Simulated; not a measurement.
## Electronic structure of CO2 in real space

The calculation's input:

```
crystal:
  lattice:
    - [5.5685308503, 0.0, 0.0]
    - [0.0, 5.5685308503, 0.0]
    - [0.0, 0.0, 5.5685308503]
  atoms:
    - { symbol: C, position: [0.0, 0.0, 0.0] }
    - { symbol: C, position: [0.5, 0.0, 0.5] }
    - { symbol: C, position: [0.5, 0.5, 0.0] }
    - { symbol: C, position: [0.0, 0.5, 0.5] }
    - { symbol: O, position: [0.1202897924, 0.1202897924, 0.1202897924] }
    - { symbol: O, position: [0.3797102076, 0.8797102076, 0.6202897924] }
    - { symbol: O, position: [0.6202897924, 0.3797102076, 0.8797102076] }
    - { symbol: O, position: [0.8797102076, 0.6202897924, 0.3797102076] }
    - { symbol: O, position: [0.8797102076, 0.8797102076, 0.8797102076] }
    - { symbol: O, position: [0.6202897924, 0.1202897924, 0.3797102076] }
    - { symbol: O, position: [0.3797102076, 0.6202897924, 0.1202897924] }
    - { symbol: O, position: [0.1202897924, 0.3797102076, 0.6202897924] }
basis:
  ecutwfc: 500
kpoints:
  mp_grid: { grid: [4, 4, 4] }
hamiltonian:
  xc: r2scan
scf:
  occupations: { method: gaussian, width: 0.02 }
output:
  forces: true
  stress: true
  eigenvalues: true
  write_density: true
  write_potential: true
  elf: true
  volumetric_format: npy
relax:
  adjacent_minimum: "off"
  f_tol: 0.01
  max_steps: 80
  cell: { stress_tol: 0.05 }
```

Launched as:

```sh
dft run input.yaml --threads 1 --pin off --max-ram 2560MiB --backend cpu --events-out ev --progress --plain --runs-dir out
```

Below, planes, directions and counts refer to the conventional cell (a = 5.57 Å, b = 5.57 Å, c = 5.57 Å, α = 90.00°, β = 90.00°, γ = 90.00°).

The fields are those of the relaxed geometry.

Space group Pa-3; a cell that goes back to a database of computed crystals (as listed there, or changed since), not necessarily the ambient phase; started from the database_205 prototype, which need not be the ambient phase.

Level of theory: DFT r2SCAN, scalar-relativistic, plane waves, PAW.

Core electrons are frozen (PAW), and the valence fields are smoothed inside the atomic spheres.

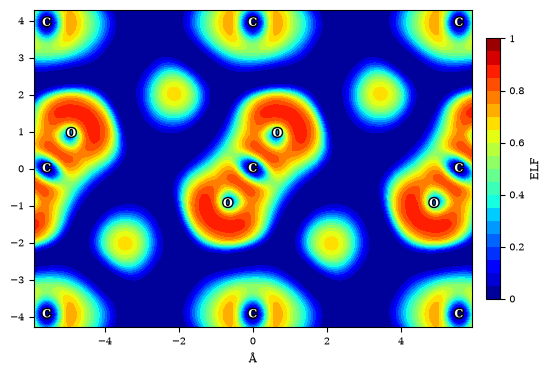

Figure 1. Electron localisation function on the (011) plane of the conventional cell.

What do the fields say about this system?

Atoms in the plane: C and O. Atoms just off the plane (O, 0.9 Å away) can leave unmarked features too. C–O (1.16 Å): the ELF peaks at about 0.80 between the atoms (inside overlapping PAW spheres, so only a guide): a short, multiple covalent bond. The ELF also peaks beside O, away from the bonds: lone-pair regions.

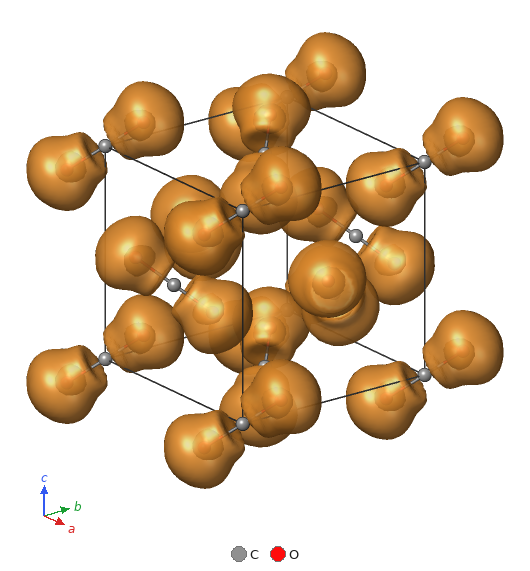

Figure 2. Isosurface of the electron localisation function at 0.7 (orange), seen at an oblique angle. Only the valence region is drawn (cores and ρ < 0.01 e/Å³ removed). Sticks mark near contacts.

Identify the bonds, lone pairs and shells in this picture.

At this value the surface marks out eight regions on O in which the atom's valence shell and bonds are merged, counted in one cell of 12 atoms. Any copies at cell faces, edges or corners count once.

Metal or insulator at this level of theory?

It is gapped, with a Kohn–Sham gap of 7.5 eV at the computed k-points (the band edges may lie off the mesh, which would make the gap smaller).

Time and hardware: the r2SCAN cell relaxation behind this (12 atoms in its input) took 21 s on one thread of Intel Xeon Platinum 8488C (Sapphire Rapids), with a peak memory of 0.85 GiB. The host was shared with other jobs. The program was a development build.
